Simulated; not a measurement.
**Al$_{2}$As$_{2}$H: geometry relaxation (part 1 of 2)**

Al$_{2}$As$_{2}$H (slab, 10 atoms in the cell), computed with DFT PBEsol, scalar-relativistic, plane waves, PAW, no spin polarisation.

The structure derives from an entry of the Crystallography Open Database. The input holds or restrains some coordinates. It belongs to a series of runs on one base structure; here: H2 put at a top As site.

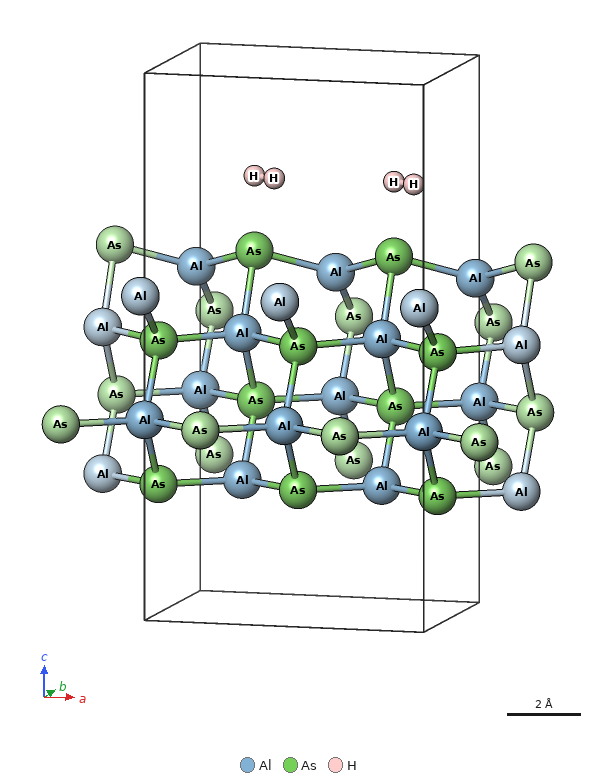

*The input geometry (ball-and-stick view of the 2 × 1 repeat of the cell, with the vacuum cut short, seen slightly off an axis; neighbours outside the cell are drawn fainter). An atom can appear more than once, as a periodic image.*

## Summary

| quantity | value |
| --- | --- |
| outcome | converged under the restraints of the input |
| electrons treated | 74 |
| free energy | −21381.9920 eV |
| vacuum level above the Fermi level, top face | 4.78 eV |
| vacuum level above the Fermi level, bottom face | 4.42 eV |
| Fermi energy | −0.917 eV |
| gap on the k-point mesh | 0.93 eV |
| final volume | 569.67 Å³ |
| vacuum level above the Fermi level (upper face) | 4.78 eV |
| largest force (length of the vector) at the end, held atoms and coordinates included | 1.771 eV/Å |
| hardware | 4 threads of Intel Xeon @ 2.50GHz (Skylake/Cascade Lake), 32 GiB of memory available, shared host |
| wall time | 5 min (CPU time 19 min) |
| peak memory | 1.3 GiB |

## Notes

The program warns: the exchange-correlation potential is rough where the density is thin.

## The input
```yaml
crystal:
  lattice:
    - [4.0125456551, 0.0, 0.0]
    - [0.0, 5.6745964851, 0.0]
    - [0.0, 0.0, 25.0188184827]
  atoms:
    - { symbol: Al, position: [0.5, 0.5, 0.3397442611] }
    - { symbol: As, position: [0.0, 0.25, 0.3397442611] }
    - { symbol: Al, position: [0.0, 0.0, 0.4199348117] }
    - { symbol: As, position: [0.5, 0.75, 0.4199348117] }
    - { symbol: Al, position: [0.5, 0.5024042717, 0.5037422482] }
    - { symbol: As, position: [0.0, 0.2548787233, 0.500393221] }
    - { symbol: Al, position: [0.0, -0.0743761872, 0.5609226279] }
    - { symbol: As, position: [0.5, 0.7192183136, 0.58860953] }
    - { symbol: H, position: [0.5, 0.7192183136, 0.6725463475] }
    - { symbol: H, position: [0.6662135331, 0.6587624805, 0.6725463475] }
basis:
  ecutwfc: 420
kpoints:
  mp_grid: { grid: [7, 5, 1] }
hamiltonian:
  xc: pbesol
scf:
  occupations: { method: gaussian, width: 0.05 }
output:
  forces: true
  eigenvalues: true
  write_density: true
  write_potential: true
  elf: true
  volumetric_format: npy
relax:
  adjacent_minimum: "off"
  f_tol: 0.03
  max_steps: 70
  constraints: [{ sites: [0, 1, 2, 3] }]
efield:
  axis: 3
  dipole_correction: true
  ramp_width: 0.04
```

Launch command:
```bash
dft run input.yaml --threads 4 --pin off --max-ram 10240MiB --backend cpu --events-out ev --progress --plain --runs-dir out
```

## Log
```
Engine: dft, x86_64-unknown-linux-gnu
Pseudopotentials: kind: paw
Pseudopotential: Al, paw, valence charge 3, recommended cutoff 420 eV (normal), Al.paw
Pseudopotential: As, paw, valence charge 15, recommended cutoff 420 eV (normal), As.paw
Pseudopotential: H, paw, valence charge 1, recommended cutoff 420 eV (normal), H.paw
Functional definition: PBEsol
  exchange = pbesol_x
  correlation = pbesol_c
Crystal: 10 atoms, lattice volume = 569.668 Å³
Basis set: ecut = 420 eV, 11205 PW (Γ), exchange–correlation on 54×80×360 points (8 copies of the dense FFT grid, shifted against one another)
Bands: 47, of which v1, the nominal top of the filled ones, is band 37 counted from 1 (36 counted from 0)
Symmetry: 1 space group operations
Space group: P1 (ITA 1), of the structure as read, at distance tolerance 8.3e-5 Å
k-points: 18 of 35 (time reversal used)
Non-local potential: Al, projectors of the file, l = 0: 2, l = 1: 2, l = 2: 1
Non-local potential: As, projectors of the file, l = 0: 2, l = 1: 2, l = 2: 3, l = 3: 1
Non-local potential: H, projectors of the file, l = 0: 2, l = 1: 1
PAW form: soft (Blöchl's): semilocal exchange-correlation on the pseudo side does not see the compensation charge
PAW frozen core: Al, regenerated for the run's functional, and the local potential with it (the file was generated under x = pbe(κ = 0.804, μ = 0.2195149727645171), c = pbe(β = 0.06672455060314922))
PAW frozen core: As, regenerated for the run's functional, and the local potential with it (the file was generated under x = pbe(κ = 0.804, μ = 0.2195149727645171), c = pbe(β = 0.06672455060314922))
PAW one-centre angular grid: Al, 110 points (default); XC on 64 Gauss nodes
PAW one-centre angular grid: As, 590 points (default); XC on 64 Gauss nodes
PAW one-centre angular grid: H, 110 points (default); XC on 64 Gauss nodes
Initial density: superposition of atomic densities (neutral atoms: chi_scale 0, normalization atom), corrected by the library's trained network
Initial wavefunctions: pseudopotential atomic-orbital guess
Functional: x = pbesol(κ = 0.804, μ = 0.12345679012345678), c = pbesol(β = 0.046)
SCF iter   1: F=—  HF=-21381.177119 eV  |F-HF|=—  |Δ(HF+E_count)|=         —  Δρ=2.55e-3  dr2=1.08e-1  ethr=1.77e-3  p=0.042 e·Å  D=1.33e-2 V/Å  ΔV_dip=-0.33 eV  dr2_dipole=3.09e-3  V_vac-E_F(+/−)=4.35/4.68 eV  ⟨swp⟩=8.2  Hψ=3816  notcnv=0  defer=12
efield: sawtooth ramp at fractional position 0.9861 (placed from the atoms, in the widest stretch of the axis that holds none; the zero of the levels goes with the place), width 0.0400; the density the first Hamiltonian is built on has a dipole p = 0.042 e·Å; the dipole correction subtracts the counter field D = 1.33e-2 V/Å, which shifts the + side's vacuum level by -0.33 eV against the − side's; the planar-averaged density in the ramp window peaks in size at 1.3e-5 e/Å³
preconditioner: auto → Resta (q_TF=auto, 1.942 Å⁻¹)  ε∞=2.3  [insulator: Δε(μ)=0.770 eV  Ē_g=8.040 eV  σ=0.050 eV  W_gap=1.00  n_scr=70 (ndim 8)  ℏωp=9.1 eV  f_vac=0.598  D(μ)=0.00/eV (n_scr^D=0)  ε∞_Penn≈2.3  vacuum switching on, ρ_ref=4.7e-3 e/Å³]
SCF iter   2: F=—  HF=-21381.160140 eV  |F-HF|=—  |Δ(HF+E_count)|=   1.70e-2  Δρ=1.22e-3  dr2=6.78e-2  ethr=1.46e-4  p=0.011 e·Å  D=3.50e-3 V/Å  ΔV_dip=-0.09 eV  dr2_dipole=2.90e-2  V_vac-E_F(+/−)=4.37/4.46 eV  ⟨swp⟩=3.1  Hψ=1400  notcnv=0  defer=75
SCF iter   3: F=—  HF=-21381.162411 eV  |F-HF|=—  |Δ(HF+E_count)|=   2.27e-3  Δρ=1.19e-3  dr2=9.92e-2  ethr=9.16e-5  p=0.088 e·Å  D=2.80e-2 V/Å  ΔV_dip=-0.70 eV  dr2_dipole=3.77e-2  V_vac-E_F(+/−)=3.95/4.66 eV  ⟨swp⟩=3.5  Hψ=1105  notcnv=0  defer=75
SCF iter   4: F=—  HF=-21381.152076 eV  |F-HF|=—  |Δ(HF+E_count)|=   1.03e-2  Δρ=3.80e-4  dr2=1.33e-3  ethr=9.16e-5  p=0.053 e·Å  D=1.67e-2 V/Å  ΔV_dip=-0.42 eV  dr2_dipole=3.59e-5  V_vac-E_F(+/−)=4.08/4.50 eV  ⟨swp⟩=2.5  Hψ=1070  notcnv=0  defer=73
SCF iter   5: F=—  HF=-21381.152590 eV  |F-HF|=—  |Δ(HF+E_count)|=   5.14e-4  Δρ=1.76e-4  dr2=3.81e-4  ethr=1.80e-6  p=0.054 e·Å  D=1.71e-2 V/Å  ΔV_dip=-0.43 eV  dr2_dipole=4.00e-6  V_vac-E_F(+/−)=4.07/4.50 eV  ⟨swp⟩=2.0  Hψ=1020  notcnv=0  defer=73
SCF iter   6: F=—  HF=-21381.152640 eV  |F-HF|=—  |Δ(HF+E_count)|=   5.03e-5  Δρ=7.25e-5  dr2=3.78e-5  ethr=5.15e-7  p=0.054 e·Å  D=1.72e-2 V/Å  ΔV_dip=-0.43 eV  dr2_dipole=2.26e-7  V_vac-E_F(+/−)=4.06/4.49 eV  ⟨swp⟩=2.0  Hψ=922  notcnv=0  defer=73
SCF iter   7: F=-21381.152673 eV  HF=-21381.152671 eV  |F-HF|=2.22e-6  |Δ(HF+E_count)|=   3.03e-5  Δρ=2.09e-5  dr2=5.24e-6  ethr=3.04e-8  p=0.054 e·Å  D=1.73e-2 V/Å  ΔV_dip=-0.43 eV  dr2_dipole=2.49e-7  V_vac-E_F(+/−)=4.06/4.50 eV  ⟨swp⟩=23.2  Hψ=8614  notcnv=0
SCF 1 converged in 7 iterations: F = -21381.152673 eV  dr2 = 5.24e-6
  greatest PAW one-centre occupation: 0.999 electrons in one spin orbital (limit 2), on the As atom at site 7 (counted from 0), in its partial waves of l = 2
relax step   1: F+E_penalty+E_count = -21381.15267279 eV  Δ(F+E_penalty+E_count) = +0.000e0 eV  max|allowed force component| = 1.732e0 eV/Å  Δτ_max = 0.0000 Å  (7 SCF iters, dr2 threshold 2.25e-5 eV, accepted)
Initial density: handed on by an earlier stage of this run
Initial wavefunctions: those handed on with the density
iter 1 solved again at ethr=2.39e-4 eV; its pass at ethr=3.10e-3 eV (dr2=1.77e-1 eV) is discarded
SCF iter   1: F=—  HF=-21381.638451 eV  |F-HF|=—  |Δ(HF+E_count)|=         —  Δρ=7.22e-3  dr2=1.79e-1  ethr=2.39e-4  p=0.054 e·Å  D=1.73e-2 V/Å  ΔV_dip=-0.43 eV  dr2_dipole=1.31e-2  V_vac-E_F(+/−)=4.06/4.49 eV  ⟨swp⟩=1.7  Hψ=2962  notcnv=0  defer=72
efield: sawtooth ramp at fractional position 0.9861 (handed on by an earlier solve), width 0.0400; the density the first Hamiltonian is built on has a dipole p = 0.054 e·Å; the dipole correction subtracts the counter field D = 1.73e-2 V/Å, which shifts the + side's vacuum level by -0.43 eV against the − side's; the planar-averaged density in the ramp window peaks in size at 4.8e-7 e/Å³
preconditioner: auto → Resta (q_TF=auto, 1.942 Å⁻¹)  ε∞=2.3  [insulator: Δε(μ)=0.835 eV  Ē_g=8.069 eV  σ=0.050 eV  W_gap=1.00  n_scr=70 (ndim 8)  ℏωp=9.1 eV  f_vac=0.600  D(μ)=0.00/eV (n_scr^D=0)  ε∞_Penn≈2.3  vacuum switching on, ρ_ref=4.7e-3 e/Å³]
SCF iter   2: F=—  HF=-21381.616782 eV  |F-HF|=—  |Δ(HF+E_count)|=   2.17e-2  Δρ=3.62e-3  dr2=1.04e-1  ethr=2.39e-4  p=-0.015 e·Å  D=-4.90e-3 V/Å  ΔV_dip=0.12 eV  dr2_dipole=2.41e-2  V_vac-E_F(+/−)=4.46/4.34 eV  ⟨swp⟩=3.2  Hψ=1229  notcnv=0  defer=73
SCF iter   3: F=—  HF=-21381.638540 eV  |F-HF|=—  |Δ(HF+E_count)|=   2.18e-2  Δρ=2.09e-3  dr2=2.80e-1  ethr=1.41e-4  p=0.084 e·Å  D=2.66e-2 V/Å  ΔV_dip=-0.67 eV  dr2_dipole=1.19e-1  V_vac-E_F(+/−)=3.99/4.66 eV  ⟨swp⟩=3.5  Hψ=1432  notcnv=0  defer=72  recentre
SCF iter   4: F=—  HF=-21381.605080 eV  |F-HF|=—  |Δ(HF+E_count)|=   3.35e-2  Δρ=7.26e-4  dr2=1.61e-3  ethr=1.41e-4  p=0.008 e·Å  D=2.59e-3 V/Å  ΔV_dip=-0.06 eV  dr2_dipole=1.49e-6  V_vac-E_F(+/−)=4.37/4.44 eV  ⟨swp⟩=3.7  Hψ=1097  notcnv=0  defer=72
SCF iter   5: F=—  HF=-21381.605560 eV  |F-HF|=—  |Δ(HF+E_count)|=   4.80e-4  Δρ=1.02e-4  dr2=1.09e-4  ethr=2.18e-6  p=0.009 e·Å  D=2.74e-3 V/Å  ΔV_dip=-0.07 eV  dr2_dipole=3.22e-6  V_vac-E_F(+/−)=4.36/4.43 eV  ⟨swp⟩=2.1  Hψ=1184  notcnv=0  defer=71
SCF iter   6: F=-21381.605607 eV  HF=-21381.605601 eV  |F-HF|=6.45e-6  |Δ(HF+E_count)|=   4.08e-5  Δρ=3.94e-5  dr2=1.67e-5  ethr=1.35e-7  p=0.010 e·Å  D=3.27e-3 V/Å  ΔV_dip=-0.08 eV  dr2_dipole=1.97e-8  V_vac-E_F(+/−)=4.36/4.44 eV  ⟨swp⟩=20.7  Hψ=7834  notcnv=0
SCF 2 converged in 6 iterations: F = -21381.605607 eV  dr2 = 1.67e-5
relax step   2: F+E_penalty+E_count = -21381.60560703 eV  Δ(F+E_penalty+E_count) = -4.529e-1 eV  max|allowed force component| = 5.400e-1 eV/Å  Δτ_max = 0.1949 Å  (6 SCF iters, dr2 threshold 1.00e-4 eV, accepted)
[... from here on the SCF iterations and repeated set-up lines of each step are left out, up to the last step ...]
SCF 3 converged in 6 iterations: F = -21381.762600 eV  dr2 = 7.98e-6
relax step   3: F+E_penalty+E_count = -21381.76260018 eV  Δ(F+E_penalty+E_count) = -1.570e-1 eV  max|allowed force component| = 2.826e-1 eV/Å  Δτ_max = 0.1950 Å  (6 SCF iters, dr2 threshold 1.82e-5 eV, accepted)
SCF 4 converged in 7 iterations: F = -21381.852926 eV  dr2 = 8.71e-7
relax step   4: F+E_penalty+E_count = -21381.85292600 eV  Δ(F+E_penalty+E_count) = -9.033e-2 eV  max|allowed force component| = 2.305e-1 eV/Å  Δτ_max = 0.2000 Å  (7 SCF iters, dr2 threshold 7.76e-6 eV, accepted)
SCF 5 converged in 6 iterations: F = -21381.909967 eV  dr2 = 1.05e-5
relax step   5: F+E_penalty+E_count = -21381.90996750 eV  Δ(F+E_penalty+E_count) = -5.704e-2 eV  max|allowed force component| = 1.281e-1 eV/Å  Δτ_max = 0.2000 Å  (6 SCF iters, dr2 threshold 1.45e-5 eV, accepted)
SCF 6 converged in 7 iterations: F = -21381.943685 eV  dr2 = 8.78e-7
relax step   6: F+E_penalty+E_count = -21381.94368544 eV  Δ(F+E_penalty+E_count) = -3.372e-2 eV  max|allowed force component| = 1.344e-1 eV/Å  Δτ_max = 0.2000 Å  (7 SCF iters, dr2 threshold 5.06e-6 eV, accepted)
SCF 7 converged in 9 iterations: F = -21381.963458 eV  dr2 = 2.87e-9
relax step   7: F+E_penalty+E_count = -21381.96345850 eV  Δ(F+E_penalty+E_count) = -1.977e-2 eV  max|allowed force component| = 1.417e-1 eV/Å  Δτ_max = 0.2000 Å  (9 SCF iters, dr2 threshold 5.58e-6 eV, accepted)
SCF 8 converged in 6 iterations: F = -21381.974998 eV  dr2 = 1.05e-5
relax step   8: F+E_penalty+E_count = -21381.97499841 eV  Δ(F+E_penalty+E_count) = -1.154e-2 eV  max|allowed force component| = 3.534e-2 eV/Å  Δτ_max = 0.2000 Å  (6 SCF iters, dr2 threshold 2.01e-5 eV, accepted)
SCF 9 converged in 8 iterations: F = -21381.978452 eV  dr2 = 3.69e-8
relax step   9: F+E_penalty+E_count = -21381.97845169 eV  Δ(F+E_penalty+E_count) = -3.453e-3 eV  max|allowed force component| = 3.514e-1 eV/Å  Δτ_max = 0.1945 Å  (8 SCF iters, accepted)
SCF 10 converged in 6 iterations: F = -21381.983267 eV  dr2 = 4.85e-7
relax step  10: F+E_penalty+E_count = -21381.98326746 eV  Δ(F+E_penalty+E_count) = -4.816e-3 eV  max|allowed force component| = 2.715e-1 eV/Å  Δτ_max = 0.1006 Å  (6 SCF iters, dr2 threshold 7.72e-6 eV, accepted)
SCF 11 converged in 5 iterations: F = -21381.989774 eV  dr2 = 3.32e-5
relax step  11: F+E_penalty+E_count = -21381.98977362 eV  Δ(F+E_penalty+E_count) = -6.506e-3 eV  max|allowed force component| = 1.938e-2 eV/Å  Δτ_max = 0.1724 Å  (5 SCF iters, dr2 threshold 4.40e-5 eV, accepted)
SCF 12 converged in 6 iterations: F = -21381.989792 eV  dr2 = 7.81e-9
relax step  12: F+E_penalty+E_count = -21381.98979226 eV  Δ(F+E_penalty+E_count) = -1.864e-5 eV  max|allowed force component| = 1.923e-2 eV/Å  Δτ_max = 0.0000 Å  (6 SCF iters, accepted)
SCF 13 converged in 6 iterations: F = -21381.990729 eV  dr2 = 8.86e-8
relax step  13: F+E_penalty+E_count = -21381.99072850 eV  Δ(F+E_penalty+E_count) = -9.362e-4 eV  max|allowed force component| = 8.167e-2 eV/Å  Δτ_max = 0.0607 Å  (6 SCF iters, accepted)
SCF 14 converged in 5 iterations: F = -21381.990801 eV  dr2 = 5.57e-6
relax step  14: F+E_penalty+E_count = -21381.99080117 eV  Δ(F+E_penalty+E_count) = -7.267e-5 eV  max|allowed force component| = 1.337e-1 eV/Å  Δτ_max = 0.0456 Å  (5 SCF iters, dr2 threshold 6.57e-6 eV, accepted)
SCF 15 converged in 4 iterations: F = -21381.991370 eV  dr2 = 3.45e-6
relax step  15: F+E_penalty+E_count = -21381.99136988 eV  Δ(F+E_penalty+E_count) = -5.687e-4 eV  max|allowed force component| = 3.976e-2 eV/Å  Δτ_max = 0.0259 Å  (4 SCF iters, dr2 threshold 1.79e-5 eV, accepted)
SCF 16 converged in 6 iterations: F = -21381.991803 eV  dr2 = 3.07e-8
relax step  16: F+E_penalty+E_count = -21381.99180313 eV  Δ(F+E_penalty+E_count) = -4.332e-4 eV  max|allowed force component| = 7.708e-3 eV/Å  Δτ_max = 0.0519 Å  (6 SCF iters, accepted)
SCF 17 converged in 7 iterations: F = -21381.991786 eV  dr2 = 2.61e-8
relax step  17: F+E_penalty+E_count = -21381.99178628 eV  Δ(F+E_penalty+E_count) = +1.685e-5 eV  max|allowed force component| = 9.448e-2 eV/Å  Δτ_max = 0.0611 Å  (7 SCF iters, rejected (line search))
SCF 18 converged in 7 iterations: F = -21381.991912 eV  dr2 = 3.21e-9
relax step  18: F+E_penalty+E_count = -21381.99191244 eV  Δ(F+E_penalty+E_count) = -1.093e-4 eV  max|allowed force component| = 1.405e-2 eV/Å  Δτ_max = 0.0298 Å  (7 SCF iters, accepted)
SCF 19 converged in 8 iterations: F = -21381.991986 eV  dr2 = 9.10e-9
relax step  19: F+E_penalty+E_count = -21381.99198616 eV  Δ(F+E_penalty+E_count) = -7.373e-5 eV  max|allowed force component| = 3.823e-2 eV/Å  Δτ_max = 0.0506 Å  (8 SCF iters, accepted)
SCF 20 converged in 5 iterations: F = -21381.992039 eV  dr2 = 4.94e-7
relax step  20: F+E_penalty+E_count = -21381.99203900 eV  Δ(F+E_penalty+E_count) = -5.284e-5 eV  max|allowed force component| = 2.296e-2 eV/Å  Δτ_max = 0.0186 Å  (5 SCF iters, dr2 threshold 1.46e-6 eV, accepted)
iter 1 solved again at ethr=6.77e-10 eV; its pass at ethr=3.10e-3 eV (dr2=5.01e-7 eV) is discarded
SCF iter   1: F=—  HF=-21381.992036 eV  |F-HF|=—  |Δ(HF+E_count)|=         —  Δρ=2.81e-6  dr2=5.02e-7  ethr=6.77e-10  p=-0.045 e·Å  D=-1.44e-2 V/Å  ΔV_dip=0.36 eV  dr2_dipole=1.73e-7  V_vac-E_F(+/−)=4.78/4.42 eV  ⟨swp⟩=1.0  Hψ=2124  notcnv=0
efield: sawtooth ramp at fractional position 0.9861 (handed on by an earlier solve), width 0.0400; the density the first Hamiltonian is built on has a dipole p = -0.045 e·Å; the dipole correction subtracts the counter field D = -1.44e-2 V/Å, which shifts the + side's vacuum level by +0.36 eV against the − side's; the planar-averaged density in the ramp window peaks in size at 8.3e-7 e/Å³
SCF iter   2: F=—  HF=-21381.992040 eV  |F-HF|=—  |Δ(HF+E_count)|=   3.42e-6  Δρ=2.93e-6  dr2=9.83e-7  ethr=6.77e-10  p=-0.045 e·Å  D=-1.44e-2 V/Å  ΔV_dip=0.36 eV  dr2_dipole=3.71e-7  V_vac-E_F(+/−)=4.78/4.42 eV  ⟨swp⟩=2.0  Hψ=1010  notcnv=0
SCF iter   3: F=-21381.992040 eV  HF=-21381.992040 eV  |F-HF|=2.44e-9  |Δ(HF+E_count)|=   1.16e-7  Δρ=9.97e-7  dr2=1.63e-8  ethr=1.35e-10  p=-0.045 e·Å  D=-1.44e-2 V/Å  ΔV_dip=0.36 eV  dr2_dipole=4.45e-9  V_vac-E_F(+/−)=4.78/4.42 eV  ⟨swp⟩=7.6  Hψ=4865  notcnv=0
SCF 21 converged in 3 iterations: F = -21381.992040 eV  dr2 = 1.63e-8
relax step  21: F+E_penalty+E_count = -21381.99203954 eV  Δ(F+E_penalty+E_count) = -5.397e-7 eV  max|allowed force component| = 2.299e-2 eV/Å  Δτ_max = 0.0000 Å  (3 SCF iters, accepted)
```

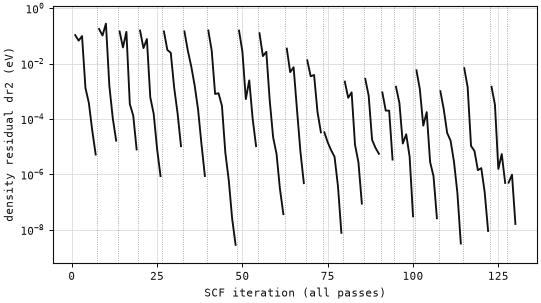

*Convergence of the self-consistent field: density residual dr2 against the SCF iteration. The dotted lines part the SCF passes of the relaxation: geometry steps, rejected trials and re-solves on a re-selected basis.*

The 21 passes take 3 to 9 iterations each, 130 in all.

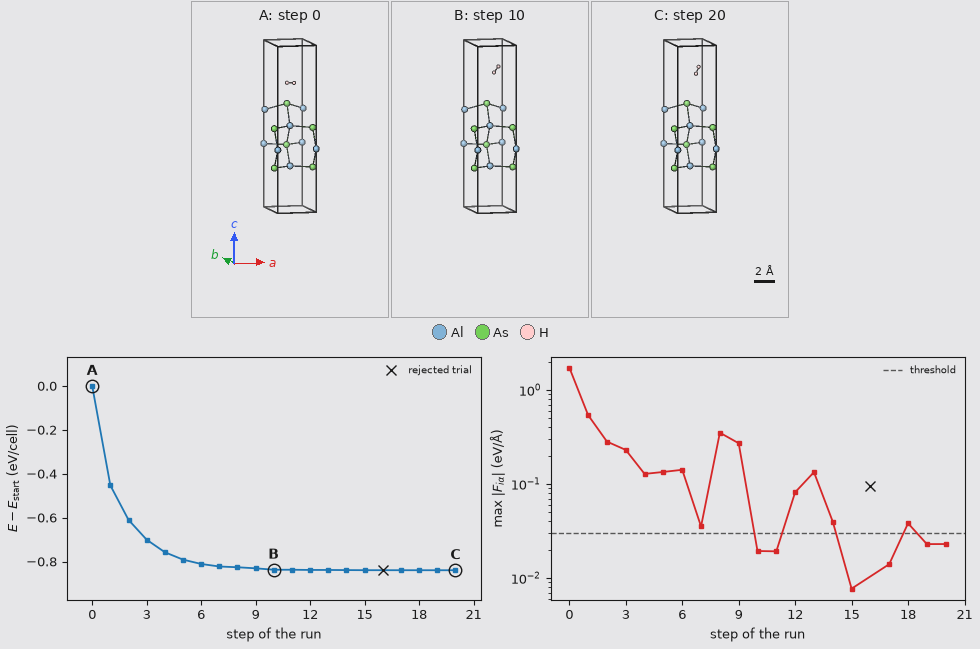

*Frames of the restrained relaxation (ball-and-stick view of the cell of the calculation, with the vacuum cut short, seen slightly off an axis) above the curves, on which the letters mark them (the first geometry is step 0 here and step 1 in the log).*

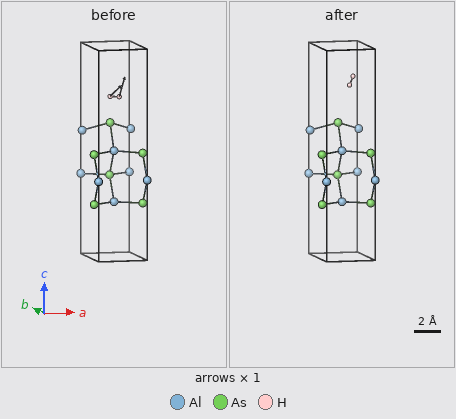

*Before (left) and after (right) the restrained relaxation, at one scale (ball-and-stick view of the cell of the calculation, with the vacuum cut short, seen slightly off an axis). The black arrows give the displacements, at true length.*

The energy falls by 0.839 eV per cell of the calculation in 20 geometry steps. Largest force component left free by the constraints: 1.7 eV/Å at the start, 0.023 eV/Å at the end. The line search rejected the trial step at point 16 (counted from 0) and went back. H10 moves most: 1.70 Å. Largest moves by element: H 1.70 Å, Al 0.01 Å. As stays in place. The lattice vectors keep their values. Among the contacts that change: H9–H10 0.750 → 0.761 Å. (Atoms are counted from 1 in the order of the input.)
